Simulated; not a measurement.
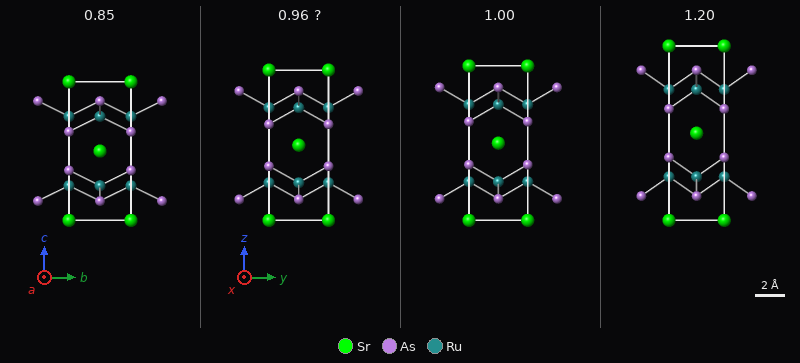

Crystalline SrAs₂Ru₂ (I4/mmm): the ratio of the cell's length along z to its lengths across, counted as 1 for the reference, is changed at fixed volume (a c/a path), with the atoms kept at their fractional coordinates. x, y and z are the Cartesian axes of the input. Style: ball-and-stick. Shown: the conventional cell (2 times the calculation's cell), repeated 1 × 1 × 1 with one cell outlined, along the a axis. Lengths and directions refer to the drawn axes.

Theory: DFT PBEsol, scalar-relativistic, plane waves, PAW. Settings: plane-wave cutoff 420 eV; k-point mesh 18 × 18 × 18; occupations gaussian; smearing width 0.15 eV; no spin polarisation. Energies (free energies at the smearing named) are counted from the relaxed crystal.

```json
{"axial ratio over its reference value": "0.85", "ΔE (meV/atom)": "93.7"}
{"axial ratio over its reference value": "0.92", "ΔE (meV/atom)": "21.4"}
{"axial ratio over its reference value": "0.96", "ΔE (meV/atom)": "?"}
{"axial ratio over its reference value": "1.00", "ΔE (meV/atom)": "0.0"}
{"axial ratio over its reference value": "1.10", "ΔE (meV/atom)": "20.9"}
{"axial ratio over its reference value": "1.20", "ΔE (meV/atom)": "71.6"}
```

Estimate the missing energy from the other rows, and compare with the calculation.

Answer. A straight line between the two neighbours gives 10.7 meV/atom. A cubic through the four nearest rows (0.85, 0.92, 1.00, 1.10) gives, with Lagrange weights, (−0.0853)(93.7) + (0.6111)(21.4) + (0.5133)(0.0) + (−0.0391)(20.9) = 4.3 meV/atom. The calculation gives 4.8 meV/atom, so the cubic is 0.5 meV/atom too low and the straight line 5.9 meV/atom too high, as the curve bends upwards here.

The whole profile:

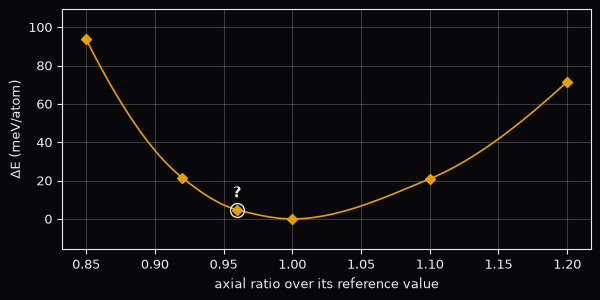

Run times: 6 of the runs behind this (PBEsol single point; inputs of 5 atoms) took 53 to 75 s of wall time each (median 60 s), on one thread of Intel Xeon 6975P-C (Granite Rapids). Launch command: `dft run input.yaml --threads 1 --pin off --max-ram 2560MiB --backend cpu --events-out ev --progress --plain --runs-dir out`. The hosts were shared, so the times are rough. The program was a development build.
